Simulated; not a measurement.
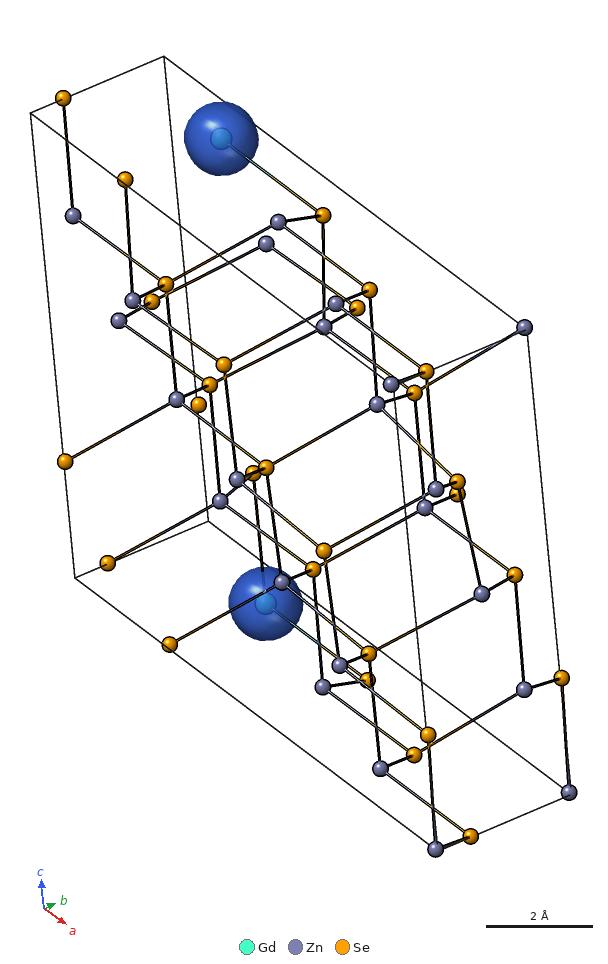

The picture shows: GdZn15Se16 (cell with a defect). Isosurface of the magnetisation density (up minus down) at +1 e/Å³ (blue), seen slightly off an axis. Sticks mark near contacts.

Spin-polarised.

All numbers below come from an electronic-structure code, DFT PBEsol, scalar-relativistic, plane waves, PAW.

In a PAW calculation such maps are meaningful between the atoms, not at the nuclei.

Describe the spin distribution.

Answer. The largest spin moments sit on Gd: +6.5 μB in one cell of 32 atoms: a single local moment. The cell of the calculation (32 atoms) carries 6.0 μB of net spin moment.

The PBEsol relaxation behind this (32 atoms in its input) needed 2.5 min of wall time on 8 threads of Arm Neoverse V1, with a peak memory of 4 GiB. The host was shared, so the time is rough. The program was a development build.
